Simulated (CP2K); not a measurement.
**Energy of TiAl$_{3}$ along an even scaling of the cell**

System: TiAl$_{3}$ (4 atoms in the cell).
Method: Kohn-Sham DFT of a periodic cell, PBE, GTH-PBE with UZH-TZVP basis, no spin polarisation (CP2K 2026.2).

The 6 runs differ only in the geometry, by an even scaling of the cell at fixed fractional positions. The structure derives from a Materials Project entry.

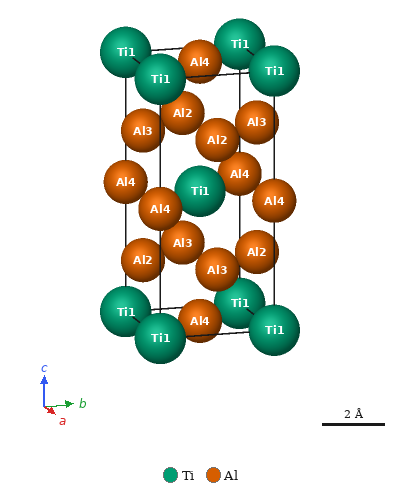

Figure 1. The structure of run 4 (spheres-only view of the cell 2 times as large as that of the calculation, set on its symmetry axes, seen slightly off an axis; atoms are numbered from 1 in the order of the input). An atom can appear more than once, as a periodic image.

### Input of run 4
```
&GLOBAL
  PROJECT tial3_eos
  RUN_TYPE ENERGY_FORCE
  PRINT_LEVEL LOW
&END GLOBAL
&FORCE_EVAL
  METHOD QS
  STRESS_TENSOR ANALYTICAL
  &DFT
    BASIS_SET_FILE_NAME BASIS_MOLOPT_UZH
    POTENTIAL_FILE_NAME POTENTIAL_UZH
    WFN_RESTART_FILE_NAME previous-RESTART.kp
    &MGRID
      CUTOFF 450
      REL_CUTOFF 60
      NGRIDS 5
    &END MGRID
    &QS
      METHOD GPW
      EPS_DEFAULT 1.0E-10
    &END QS
    &KPOINTS
      SCHEME MONKHORST-PACK 10 10 10
      GAMMA_CENTERED T
      SYMMETRY T
      SYMMETRY_BACKEND SPGLIB
    &END KPOINTS
    &SCF
      SCF_GUESS RESTART
      EPS_SCF 1.0E-6
      MAX_SCF 100
      ADDED_MOS 17
      CHOLESKY OFF
      EPS_EIGVAL 1.0E-7
      &DIAGONALIZATION ON
        ALGORITHM STANDARD
      &END DIAGONALIZATION
      &MIXING ON
        METHOD BROYDEN_MIXING
        ALPHA 0.4
        BETA 1.5
        NBUFFER 8
      &END MIXING
      &SMEAR ON
        METHOD FERMI_DIRAC
        ELECTRONIC_TEMPERATURE 580.23
      &END SMEAR
    &END SCF
    &XC
      &XC_FUNCTIONAL PBE
      &END XC_FUNCTIONAL
    &END XC
    &PRINT
      &KPOINTS ON
      &END KPOINTS
      &MULLIKEN ON
      &END MULLIKEN
      &MO ON
        ENERGIES T
        OCCUPATION_NUMBERS T
        &EACH
          QS_SCF 0
        &END EACH
        ADD_LAST NUMERIC
      &END MO
    &END PRINT
  &END DFT
  &SUBSYS
    &CELL
      A 5.0960152647 0.0000000000 0.0000000000
      B 2.1911056669 4.6009159451 0.0000000000
      C -3.6435604657 -2.3004579725 2.7206123991
      PERIODIC XYZ
    &END CELL
    &COORD
      Ti  0.0000000000 0.0000000000 0.0000000000
      Al  1.0955528335 2.3004579726 1.3603061996
      Al  2.5480076324 0.0000000000 1.3603061996
      Al  3.6435604658 2.3004579725 0.0000000000
    &END COORD
    &KIND Ti
      BASIS_SET TZVP-MOLOPT-PBE-GTH-q12
      POTENTIAL GTH-PBE-q12
    &END KIND
    &KIND Al
      BASIS_SET TZVP-MOLOPT-PBE-GTH-q3
      POTENTIAL GTH-PBE-q3
    &END KIND
    &PRINT
      &ATOMIC_COORDINATES ON
      &END ATOMIC_COORDINATES
      &CELL ON
      &END CELL
    &END PRINT
  &END SUBSYS
  &PRINT
    &FORCES ON
    &END FORCES
    &STRESS_TENSOR ON
    &END STRESS_TENSOR
  &END PRINT
&END FORCE_EVAL
```

Command:
```bash
OMP_NUM_THREADS=1 mpirun -n 2 cp2k.psmp -i tial3_eos.inp -o tial3_eos.out
```

Run 2 differs from it as follows:
```diff
-      A 5.0960152647 0.0000000000 0.0000000000
-      B 2.1911056669 4.6009159451 0.0000000000
-      C -3.6435604657 -2.3004579725 2.7206123991
+      A 4.9940674922 0.0000000000 0.0000000000
+      B 2.1472717436 4.5088728275 0.0000000000
+      C -3.5706696178 -2.2544364137 2.6661854872
-      Al  1.0955528335 2.3004579726 1.3603061996
-      Al  2.5480076324 0.0000000000 1.3603061996
-      Al  3.6435604658 2.3004579725 0.0000000000
+      Al  1.0736358719 2.2544364138 1.3330927436
+      Al  2.4970337462 0.0000000000 1.3330927436
+      Al  3.5706696179 2.2544364138 0.0000000000
```

### Results, with one run withheld

```csv
run,volume per atom (Å³),"free energy per atom, from the lowest run given (meV)",pressure (GPa)
1,14.696,35.83,9.96
2,15.009,?,?
3,15.322,8.08,4.42
4,15.947,0.00,−0.13
5,16.260,2.20,−2.09
6,16.572,8.03,−3.86
```

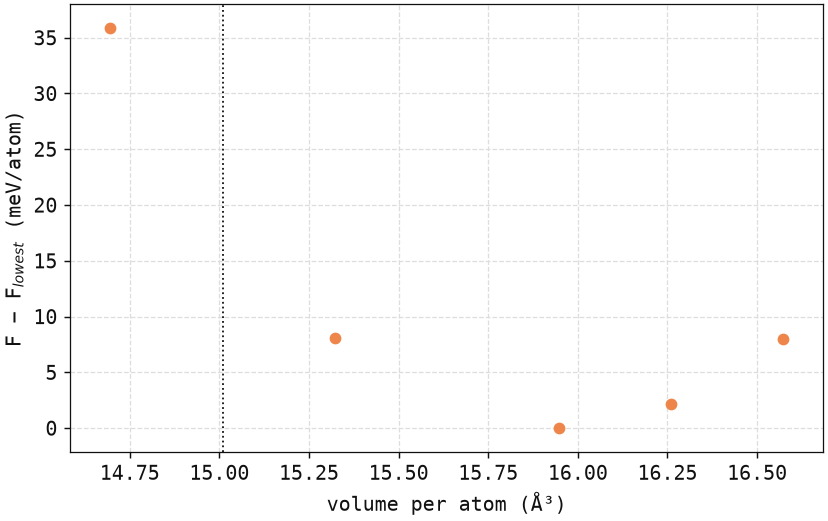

Figure 2. Free energy per atom of the runs given; the dotted line marks run 2.

What should run 2 give?

A cubic polynomial in V^(−2/3) (the Birch–Murnaghan form), fitted to the 5 runs given, misses them by under 0.01 meV per atom. With x = V^(−2/3) − 0.15925 Å⁻², it reads F = 0.77117 + 1213.6 x + 4.7286e+05 x² − 27559 x³ (meV per atom). At run 2 it gives 19.25 meV per atom, and the run itself gives 19.28. The slope of the fit gives a pressure −dF/dV of 7.06 GPa there, and the run prints 7.05 GPa. The fit has its minimum at 15.928 Å³ per atom, where V d²F/dV² gives 106 GPa. Cell shape and fractional positions are held, so this is the stiffness under even scaling; the relaxed bulk modulus wasn't computed.

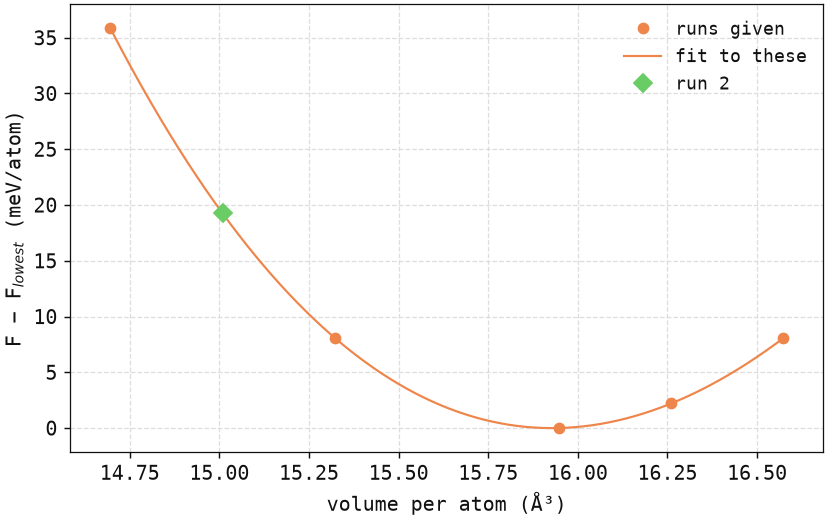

Figure 3. The fit and the withheld run.

### Some lines of the output (run 2)
```
[...]
 CELL| Volume [angstrom^3]:                                            60.036139
 CELL_REF| Volume [angstrom^3]:                                        60.036139
                        Smear method:                                FERMI_DIRAC
  Step     Update method      Time    Convergence         Total energy    Change
  Fermi energy:                                                 0.32033505844660
  Total energy:                                               -64.33891653896276
  Total energy (extrapolated to T->0):                        -64.33868048629714
 MO| E(Fermi):            0.320335 a.u.          8.716760 eV
```

Run times: 6 timed runs behind this (PBE single point; inputs of 4 atoms) took 2.6 to 6.9 min of wall time each (median 4.4 min), on 2 MPI ranks of Intel Xeon Platinum 8488C (Sapphire Rapids). The hosts were shared, so the times are rough.
